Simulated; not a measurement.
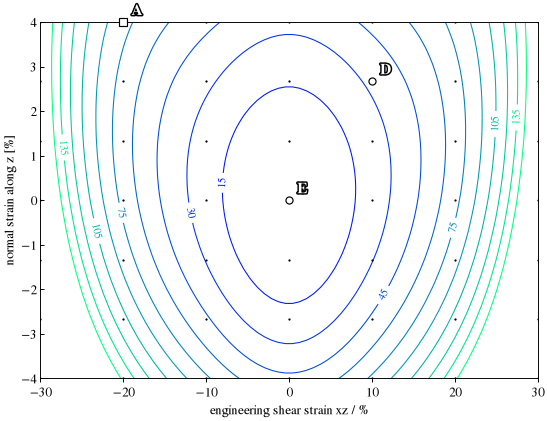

TaN (Fm-3m, No. 225; 2 atoms in the cell). The energy is mapped over two homogeneous strains (x, y and z along the cube axes). Coordinates scanned: (1) engineering shear strain xz; (2) normal strain along z. Nothing is relaxed (symmetry fixes all fractional coordinates). The grid has 7 × 7 points; 28 points were computed and 21 follow by symmetry. Points are written as (first, second). All energies are given in meV/atom relative to the lowest grid point. Level of theory: DFT PBEsol, scalar-relativistic, plane waves, PAW. Settings: cutoff 520 eV, k-mesh 18×18×18, gaussian smearing 0.15 eV, no spin polarisation.

The picture shows contour lines labelled in meV/atom (none above 150), dots at the grid points, lettered points. Between grid points the surface is interpolated.

Is A the lowest point of the computed grid?

Answer. No. A lies 80 meV/atom above the lowest grid point, which is at (0 %, 0.00 %).

Which space group has the cell at each letter?

Answer. A: C2/m; D: C2/m; E: Fm-3m.

What kind of point is each of D, E: minimum, saddle, maximum or slope?

Answer. D: on a slope; E: minimum. (In these two coordinates alone; a stationary point may lie a little off the grid point.)

PAW datasets: the set soft_1.

Timing: the run behind this (2 atoms in its input) needed 4.3 min of wall time on one thread of AMD EPYC 9R45 (Zen 5). The command was `dft run input.yaml --threads 1 --pin off --max-ram 2048MiB --backend cpu --events-out ev --progress --plain --runs-dir out`. The host was shared, and the program was a development build.
